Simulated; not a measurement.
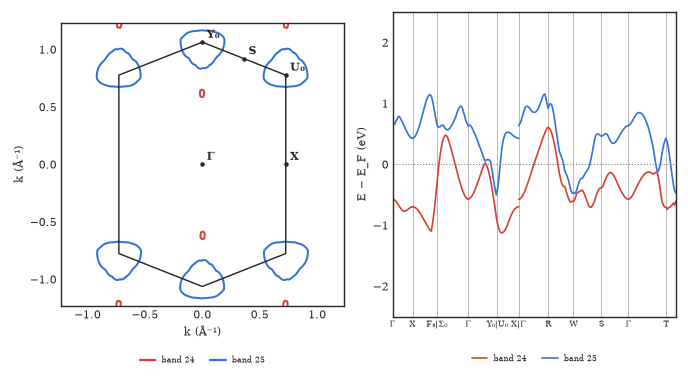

TiPd2 in space group Immm: cut through the Fermi surface in the plane through Γ, X and S, and the bands that cross the Fermi level.

All numbers here come from DFT PBEsol, scalar-relativistic, plane waves, PAW; levels and slopes on a k mesh at the converged density. No spin polarisation. Mesh 18×18×18, interpolated with the band slopes. The geometry was not relaxed (residual pressure −4 GPa). The cell comes from a database of computed structures, not from a measurement.

Give each band's level at the labelled points, in eV from the Fermi level.

Answer.
```csv
band,Γ,X,S,R,T
band 24,−0.57,−0.69,−0.39,+0.61,−0.71
band 25,+0.64,+0.43,+0.46,+0.92,+0.43
```

Negative values are filled states.

What are the full three-dimensional sheets?

Answer. Band 24: one open hole tube parallel to Γ–X and specks under 0.04 % of the zone, which the mesh doesn't resolve and which may come from the interpolation; weight Ti (54 %) and Pd (46 %).
Band 25: an open sheet between a empty part that runs through the repeated zones in all directions and a filled one that does so in two; mean Fermi speed 4.9 × 10⁵ m/s; weight Pd (52 %) and Ti (48 %).
Weights are shares of the states' density in the atoms' Voronoi cells.
The shape of the surface of band 24 changes its kind within 0.03 eV of this level, so small parts may appear, vanish, join or separate.

Spin-orbit coupling is left out; with Pd it can split, shift or remove sheets. A magnetic state wasn't tried and may lie lower. The mesh is coarse (steps of 0.15 Å⁻¹). Necks and pockets thinner than about two mesh steps aren't resolved, so separate pockets may in truth be joined.

The run behind this (3 atoms in its input) took 98 s on one thread of Arm Neoverse V2, with a peak memory of 0.97 GiB. The command was `dft run input.yaml --threads 1 --pin off --max-ram 3072MiB --backend cpu --events-out ev --progress --plain --runs-dir out`. The host was shared, and the program was a development build.
